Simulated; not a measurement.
The calculation's input:

```
crystal:
  lattice:
    - [4.4727612719, 0.0, 0.0]
    - [-2.2363806359, 3.8735248865, 0.0]
    - [0.0, 0.0, 7.3311686564]
  atoms:
    - { symbol: Cd, position: [0.3333333333, 0.6666666667, 0.0002204791] }
    - { symbol: Cd, position: [0.6666666667, 0.3333333333, 0.5002204791] }
    - { symbol: Se, position: [0.3333333333, 0.6666666667, 0.3747795209] }
    - { symbol: Se, position: [0.6666666667, 0.3333333333, 0.8747795209] }
basis:
  ecutwfc: 420
kpoints:
  mp_grid: { grid: [12, 12, 6] }
hamiltonian:
  xc: pbe
scf:
  occupations: { method: gaussian, width: 0.02 }
output:
  forces: true
  stress: true
  eigenvalues: true
  write_density: true
  write_potential: true
  elf: true
  volumetric_format: npy
relax:
  adjacent_minimum: "off"
  f_tol: 0.01
  max_steps: 60
  cell: { stress_tol: 0.1 }
```

Run with:

```sh
dft run input.yaml --threads 1 --pin off --max-ram 2560MiB --backend cpu --events-out ev --progress --plain --runs-dir out
```

Below, planes, directions and counts refer to the conventional cell (a = 4.38 Å, b = 4.38 Å, c = 7.16 Å, α = 90.00°, β = 90.00°, γ = 120.00°).

The fields are those of the relaxed geometry.

Space group P6₃mc; a cell that goes back to a database of computed crystals (as listed there, or changed since), not necessarily the ambient phase.

These are results of DFT PBE, scalar-relativistic, plane waves, PAW, not measurements.

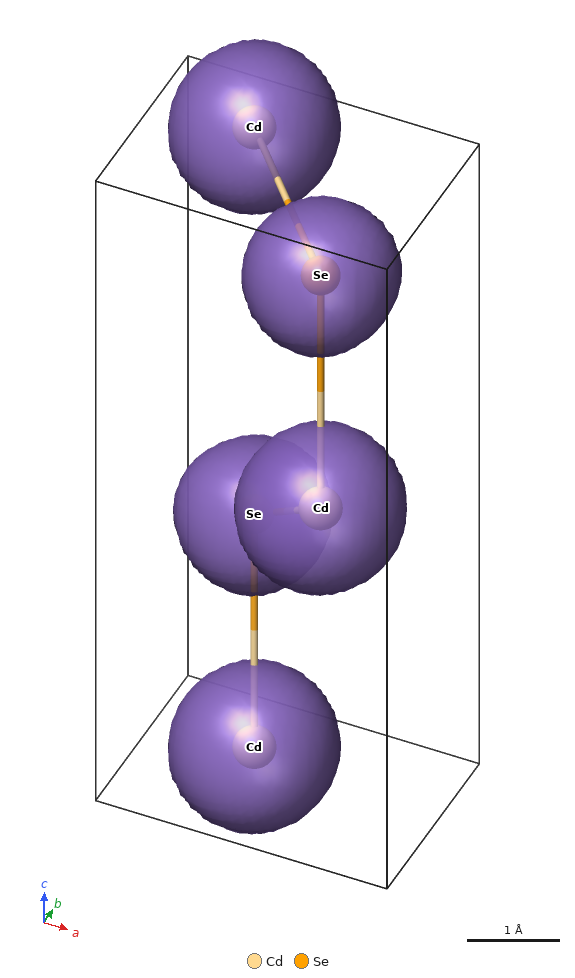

CdSe. Isosurface of the valence electron density at 0.8 e/Å³ (purple), seen slightly off an axis. Sticks mark near contacts.

Core electrons are frozen (PAW), and the valence fields are smoothed inside the atomic spheres.

> How is the density connected at this value?

At this value the density breaks into separate islands; it holds about 80 % of the electrons treated as valence (semicore included). It bridges none of the near contacts. It is pinched off along the shortest Cd–Se (2.68 Å) contacts. On the grid the lowest density along these lines, outside the cores, is 0.35 e/Å³ (Cd–Se, 2.68 Å).

Run time: the PBE cell relaxation behind this (4 atoms in its input) took 2.1 min of wall time on one thread of Intel Xeon Platinum 8488C (Sapphire Rapids), with a peak memory of 0.63 GiB. The host was shared with other jobs. The program was a development build.
